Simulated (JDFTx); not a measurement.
# NbNO (P2_1/c) in JDFTx: reference runs

Aim: a first look at NbNO with PBEsol, on the cell as given.

All numbers are computed with JDFTx 1.7.0 (patched build); they aren't measurements. Logs are shortened: lines on timing, memory, paths and dates and some standing lists are left out, and cuts for length are marked. The log counts tension as positive stress, the text compression.

### 1 The crystal as given

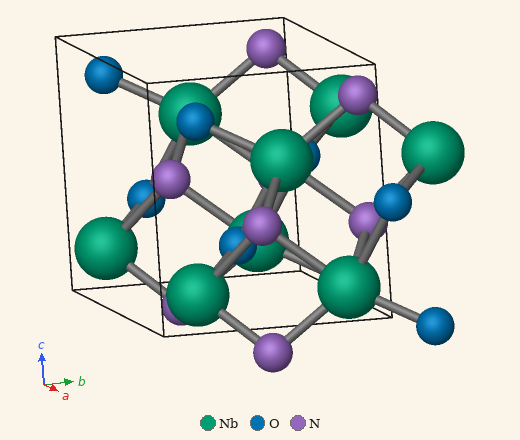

The structure, seen slightly off an axis (niobium teal, oxygen blue, nitrogen purple).

### 2 Single point, PBEsol

The input, NbNO.in:

```
lattice \
    9.3919388394     0.0000000000    -1.7428509520 \
    0.0000000000     9.5109915852     0.0000000000 \
    0.0000000000     0.0000000000     9.6573425391
coords-type Lattice
ion Nb     0.2911000000     0.4528000000     0.7151000000 1
ion Nb     0.7089000000     0.9528000000     0.7849000000 1
ion Nb     0.7089000000     0.5472000000     0.2849000000 1
ion Nb     0.2911000000     0.0472000000     0.2151000000 1
ion O      0.0636000000     0.1756000000     0.8476000000 1
ion O      0.9364000000     0.6756000000     0.6524000000 1
ion O      0.9364000000     0.8244000000     0.1524000000 1
ion O      0.0636000000     0.3244000000     0.3476000000 1
ion N      0.4402000000     0.7454000000     0.9782000000 1
ion N      0.5598000000     0.2454000000     0.5218000000 1
ion N      0.5598000000     0.2546000000     0.0218000000 1
ion N      0.4402000000     0.7546000000     0.4782000000 1

ion-species pseudo/Nb.upf
ion-species pseudo/O.upf
ion-species pseudo/N.upf
elec-cutoff 42 336
elec-ex-corr gga-PBEsol
kpoint-folding 6 5 5
elec-smearing Fermi 0.0018374661
elec-n-bands 60
electronic-SCF nIterations 100 energyDiffThreshold 1e-09
electronic-minimize nIterations 30 energyDiffThreshold 1e-7
converge-empty-states yes
forces-output-coords Cartesian

dump-name run.$VAR
dump End Ecomponents EigStats BandEigs Kpoints Forces Stress
```

Potentials or basis: PseudoDojo-SR-PBEsol-0.4.1-standard with smoothed tails.

Started as:

```console
$ jdftx -c 1 -i NbNO.in -o NbNO.out
```

The program printed:

```text
*************** JDFTx 1.7.0 (patched build) ***************

Input parsed successfully to the following command list (including defaults):
[... the input with its defaults ...]

---------- Setting up symmetries ----------

Found 4 point-group symmetries of the bravais lattice
Found 4 space-group symmetries with basis
Applied RMS atom displacement 9.67641e-17 bohrs to make symmetries exact.

---------- Initializing the Grid ----------
R =
[      9.39194            0     -1.74285  ]
[            0      9.51099            0  ]
[            0            0      9.65734  ]
unit cell volume = 862.658
G =
[   0.668998         -0   0.120733  ]
[          0   0.660624         -0  ]
[          0          0   0.650612  ]
Minimum fftbox size, Smin = [  80  80  84  ]
Chosen fftbox size, S = [  80  80  84  ]

---------- Initializing tighter grid for wavefunction operations ----------
R =
[      9.39194            0     -1.74285  ]
[            0      9.51099            0  ]
[            0            0      9.65734  ]
unit cell volume = 862.658
G =
[   0.668998         -0   0.120733  ]
[          0   0.660624         -0  ]
[          0          0   0.650612  ]
Minimum fftbox size, Smin = [  56  56  60  ]
Chosen fftbox size, S = [  56  56  60  ]

---------- Exchange Correlation functional ----------
Initalized PBEsol GGA exchange.
Initalized PBEsol GGA correlation.

---------- Setting up pseudopotentials ----------
Width of ionic core gaussian charges (only for fluid interactions / plotting) set to 0

Reading pseudopotential file 'pseudo/Nb.upf':
  'Nb' pseudopotential, 'PBESOL' functional
  Generated using ONCVPSP code by D. R. Hamann
  13 valence electrons, 4 orbitals, 6 projectors, 1001 radial grid points, with lMax = 2
    4S    l: 0   occupation:  2.0   eigenvalue: -2.144371
    4P    l: 1   occupation:  6.0   eigenvalue: -1.267571
    4D    l: 2   occupation:  4.0   eigenvalue: -0.112300
    5S    l: 0   occupation:  1.0   eigenvalue: -0.147497
  Core radius for overlap checks: 1.37 bohrs.

Reading pseudopotential file 'pseudo/O.upf':
  'O' pseudopotential, 'PBESOL' functional
  Generated using ONCVPSP code by D. R. Hamann
  6 valence electrons, 2 orbitals, 5 projectors, 936 radial grid points, with lMax = 2
    2S    l: 0   occupation:  2.0   eigenvalue: -0.874950
    2P    l: 1   occupation:  4.0   eigenvalue: -0.329796
  Core radius for overlap checks: 1.39 bohrs.

Reading pseudopotential file 'pseudo/N.upf':
  'N' pseudopotential, 'PBESOL' functional
  Generated using ONCVPSP code by D. R. Hamann
  5 valence electrons, 2 orbitals, 4 projectors, 1001 radial grid points, with lMax = 1
    2S    l: 0   occupation:  2.0   eigenvalue: -0.678237
    2P    l: 1   occupation:  3.0   eigenvalue: -0.258576
  Core radius for overlap checks: 1.31 bohrs.

Initialized 3 species with 12 total atoms.

Folded 1 k-points by 6x5x5 to 150 k-points.

---------- Setting up k-points, bands, fillings ----------
Reduced to 48 k-points under symmetry.
Computing the number of bands and number of electrons
Calculating initial fillings.
nElectrons:  96.000000   nBands: 60   nStates: 48

----- Setting up reduced wavefunction bases (one per k-point) -----
average nbasis = 11215.727 , ideal nbasis = 11215.190

---------- Setting up ewald sum ----------
Optimum gaussian width for ewald sums = 2.509917 bohr.
Real space sum over 729 unit cells with max indices [  4  4  4  ]
Reciprocal space sum over 3375 terms with max indices [  7  7  7  ]

---------- Allocating electronic variables ----------
Initializing wave functions:  linear combination of atomic orbitals
Nb pseudo-atom occupations:   s ( 2 2 )  p ( 6 )  d ( 3 )
O pseudo-atom occupations:   s ( 2 )  p ( 4 )
N pseudo-atom occupations:   s ( 2 )  p ( 3 )
	FillingsUpdate:  mu: +0.611633784  nElectrons: 96.000000
LCAOMinimize: Iter:   0  F: -332.4032363451697734  |grad|_K:  5.253e-03  alpha:  1.000e+00
	FillingsUpdate:  mu: +0.556097375  nElectrons: 96.000000
LCAOMinimize: Iter:   1  F: -333.4350066108333976  |grad|_K:  2.507e-03  alpha:  1.764e-01  linmin: -4.743e-01  cgtest:  8.416e-01
LCAOMinimize: Encountered beta<0, resetting CG.
[... 17 lines of inner loops ...]
LCAOMinimize: Iter:   8  F: -333.6505417629763315  |grad|_K:  7.169e-07  alpha:  3.495e-01  linmin:  5.599e-05  cgtest: -1.992e-02
	FillingsUpdate:  mu: +0.523990108  nElectrons: 96.000000
LCAOMinimize: Iter:   9  F: -333.6505417799290854  |grad|_K:  3.945e-07  alpha:  2.579e-01  linmin: -4.316e-05  cgtest:  2.435e-04
LCAOMinimize: Converged (|Delta F|<1.000000e-06 for 2 iters).

-------- Electronic minimization -----------
Will mix electronic density at each iteration.
	FillingsUpdate:  mu: +0.523990108  nElectrons: 96.000000
	FillingsUpdate:  mu: +0.512433617  nElectrons: 96.000000
SCF: Cycle:  0   F: -334.052731427030949   dF: -4.022e-01   |Residual|: 2.950e-01   |deigs|: 1.187e-02
	FillingsUpdate:  mu: +0.507204768  nElectrons: 96.000000
SCF: Cycle:  1   F: -334.124835595818013   dF: -7.210e-02   |Residual|: 1.020e-01   |deigs|: 1.604e-02
	FillingsUpdate:  mu: +0.507485331  nElectrons: 96.000000
SCF: Cycle:  2   F: -334.134570494881302   dF: -9.735e-03   |Residual|: 5.106e-02   |deigs|: 5.750e-03
	FillingsUpdate:  mu: +0.507412119  nElectrons: 96.000000
SCF: Cycle:  3   F: -334.134896773168521   dF: -3.263e-04   |Residual|: 1.231e-02   |deigs|: 1.403e-03
	FillingsUpdate:  mu: +0.507581478  nElectrons: 96.000000
SCF: Cycle:  4   F: -334.135123539989706   dF: -2.268e-04   |Residual|: 4.478e-03   |deigs|: 1.028e-03
	FillingsUpdate:  mu: +0.507901429  nElectrons: 96.000000
SCF: Cycle:  5   F: -334.135139581491728   dF: -1.604e-05   |Residual|: 1.786e-03   |deigs|: 2.872e-04
	FillingsUpdate:  mu: +0.507945976  nElectrons: 96.000000
SCF: Cycle:  6   F: -334.135144932009041   dF: -5.351e-06   |Residual|: 6.858e-04   |deigs|: 1.208e-04
	FillingsUpdate:  mu: +0.507960316  nElectrons: 96.000000
SCF: Cycle:  7   F: -334.135146164062348   dF: -1.232e-06   |Residual|: 1.507e-04   |deigs|: 2.432e-05
	FillingsUpdate:  mu: +0.507970825  nElectrons: 96.000000
SCF: Cycle:  8   F: -334.135146686988833   dF: -5.229e-07   |Residual|: 9.028e-05   |deigs|: 9.461e-06
	FillingsUpdate:  mu: +0.507973827  nElectrons: 96.000000
SCF: Cycle:  9   F: -334.135146998109519   dF: -3.111e-07   |Residual|: 5.075e-05   |deigs|: 4.773e-06
	FillingsUpdate:  mu: +0.507972328  nElectrons: 96.000000
SCF: Cycle: 10   F: -334.135147205432645   dF: -2.073e-07   |Residual|: 3.601e-05   |deigs|: 3.555e-06
	FillingsUpdate:  mu: +0.507971648  nElectrons: 96.000000
SCF: Cycle: 11   F: -334.135147311726030   dF: -1.063e-07   |Residual|: 2.409e-05   |deigs|: 2.348e-06
	FillingsUpdate:  mu: +0.507970611  nElectrons: 96.000000
SCF: Cycle: 12   F: -334.135147407966883   dF: -9.624e-08   |Residual|: 7.847e-06   |deigs|: 4.253e-06
	FillingsUpdate:  mu: +0.507970646  nElectrons: 96.000000
SCF: Cycle: 13   F: -334.135147447146437   dF: -3.918e-08   |Residual|: 8.987e-06   |deigs|: 2.458e-06
	FillingsUpdate:  mu: +0.507970479  nElectrons: 96.000000
SCF: Cycle: 14   F: -334.135147472335802   dF: -2.519e-08   |Residual|: 6.591e-06   |deigs|: 2.955e-06
	FillingsUpdate:  mu: +0.507970361  nElectrons: 96.000000
SCF: Cycle: 15   F: -334.135147486857875   dF: -1.452e-08   |Residual|: 3.744e-06   |deigs|: 2.297e-06
	FillingsUpdate:  mu: +0.507970354  nElectrons: 96.000000
SCF: Cycle: 16   F: -334.135147496951504   dF: -1.009e-08   |Residual|: 2.177e-06   |deigs|: 1.961e-06
	FillingsUpdate:  mu: +0.507970299  nElectrons: 96.000000
SCF: Cycle: 17   F: -334.135147502506243   dF: -5.555e-09   |Residual|: 1.078e-06   |deigs|: 1.543e-06
	FillingsUpdate:  mu: +0.507970319  nElectrons: 96.000000
SCF: Cycle: 18   F: -334.135147507817067   dF: -5.311e-09   |Residual|: 4.292e-06   |deigs|: 2.602e-06
	FillingsUpdate:  mu: +0.507970337  nElectrons: 96.000000
SCF: Cycle: 19   F: -334.135147509858996   dF: -2.042e-09   |Residual|: 7.287e-06   |deigs|: 1.572e-06
	FillingsUpdate:  mu: +0.507970345  nElectrons: 96.000000
SCF: Cycle: 20   F: -334.135147511725847   dF: -1.867e-09   |Residual|: 9.661e-06   |deigs|: 2.580e-06
	FillingsUpdate:  mu: +0.507970351  nElectrons: 96.000000
SCF: Cycle: 21   F: -334.135147512523702   dF: -7.979e-10   |Residual|: 1.118e-05   |deigs|: 1.611e-06
	FillingsUpdate:  mu: +0.507970334  nElectrons: 96.000000
SCF: Cycle: 22   F: -334.135147513314905   dF: -7.912e-10   |Residual|: 1.103e-05   |deigs|: 2.865e-06
SCF: Converged (|Delta E|<1.000000e-09 for 2 iters).

Setting wave functions to eigenvectors of Hamiltonian
Converging empty states (this may take a while):
EmptyStates: None of the convergence criteria satisfied.
|deigs|: 7.720e-05

# Stress tensor in Cartesian coordinates [Eh/a0^3]:
[  6.12323e-05            0 -1.70909e-05  ]
[            0  0.000105438            0  ]
[ -1.70909e-05            0  0.000108328  ]

# Ionic positions in lattice coordinates:
ion Nb   0.291100000000000   0.452800000000000   0.715100000000000 1
ion Nb   0.708900000000000   0.952800000000000   0.784900000000000 1
ion Nb   0.708900000000000   0.547200000000000   0.284900000000000 1
ion Nb   0.291100000000000   0.047200000000000   0.215100000000000 1
ion O   0.063600000000000   0.175600000000000   0.847600000000000 1
ion O   0.936400000000000   0.675600000000000   0.652400000000000 1
ion O   0.936400000000000   0.824400000000000   0.152400000000000 1
ion O   0.063600000000000   0.324400000000000   0.347600000000000 1
ion N   0.440200000000000   0.745400000000000   0.978200000000000 1
ion N   0.559800000000000   0.245400000000000   0.521800000000000 1
ion N   0.559800000000000   0.254600000000000   0.021800000000000 1
ion N   0.440200000000000   0.754600000000000   0.478200000000000 1

# Forces in Cartesian coordinates:
force Nb   0.011629190210135  -0.000684316785175   0.006964347124946 1
force Nb  -0.011629190210135  -0.000684316785175  -0.006964347124946 1
force Nb  -0.011629190210135   0.000684316785175  -0.006964347124946 1
force Nb   0.011629190210135   0.000684316785175   0.006964347124946 1
force O  -0.003310259119252  -0.001001992747726  -0.000562533146507 1
force O   0.003310259119252  -0.001001992747726   0.000562533146507 1
force O   0.003310259119252   0.001001992747726   0.000562533146507 1
force O  -0.003310259119252   0.001001992747726  -0.000562533146507 1
force N   0.001945460110900  -0.002474913265518  -0.000313748039312 1
force N  -0.001945460110900  -0.002474913265518   0.000313748039312 1
force N  -0.001945460110900   0.002474913265518   0.000313748039312 1
force N   0.001945460110900   0.002474913265518  -0.000313748039312 1

# Energy components:
   Eewald =     -277.7315848192749286
       EH =       57.6699716406514185
     Eloc =     -217.2394786476838533
      Enl =       17.1231976235638079
      Exc =      -80.4807970524794314
 Exc_core =       22.6535282268786524
       KE =      143.8700155157272889
-------------------------------------
     Etot =     -334.1351475126170385
       TS =        0.0000000006978624
-------------------------------------
        F =     -334.1351475133149052

IonicMinimize: Iter:   0  F: -334.135147513314905  |grad|_K:  4.790e-03
IonicMinimize: None of the convergence criteria satisfied after 0 iterations.

#--- Lowdin population analysis ---
# oxidation-state Nb +1.326 +1.326 +1.326 +1.326
# oxidation-state O -0.580 -0.580 -0.580 -0.580
# oxidation-state N -0.644 -0.644 -0.644 -0.644

Dumping 'run.eigStats' ...
	eMin: -1.545135 at state 0 ( [ +0.000000 +0.000000 +0.000000 ] spin 0 )
	HOMO: +0.478895 at state 3 ( [ +0.000000 +0.200000 +0.000000 ] spin 0 )
	mu  : +0.507970
	LUMO: +0.534369 at state 39 ( [ +0.500000 +0.000000 +0.000000 ] spin 0 )
	eMax: +0.691031 at state 45 ( [ +0.500000 +0.400000 +0.000000 ] spin 0 )
	HOMO-LUMO gap: +0.055474
	Optical gap  : +0.060932 at state 0 ( [ +0.000000 +0.000000 +0.000000 ] spin 0 )
WARNING: the last solve of the electrons (or of bands or displaced states from it) ended unconverged.
Done!
[note: mu as printed may lie anywhere between the filled and the empty levels]
```

Run time: 16 min. Hardware: 1 thread of AMD EPYC 9R45 (Zen 5), shared host; peak memory 1.9 GiB.

Results:

```
Free energy            : -9092.2806 eV
Pressure               : -2.7 GPa
Largest force          : 0.698 eV/Å
Band gap on the k mesh : 1.51 eV, indirect (least direct gap 1.66 eV)
Loewdin charges        : Nb +1.33; O -0.58; N -0.64 e
```

Forces on the atoms (eV/Å):
```
Nb   0.598 -0.035  0.358
Nb  -0.598 -0.035 -0.358
Nb  -0.598  0.035 -0.358
Nb   0.598  0.035  0.358
O   -0.170 -0.052 -0.029
O    0.170 -0.052  0.029
O    0.170  0.052  0.029
O   -0.170  0.052 -0.029
N    0.100 -0.127 -0.016
N   -0.100 -0.127  0.016
N   -0.100  0.127  0.016
N    0.100  0.127 -0.016
```

Caveat: the empty levels aren't tightly converged; an odd mesh through Γ misses points on the zone boundary, where band edges often lie.
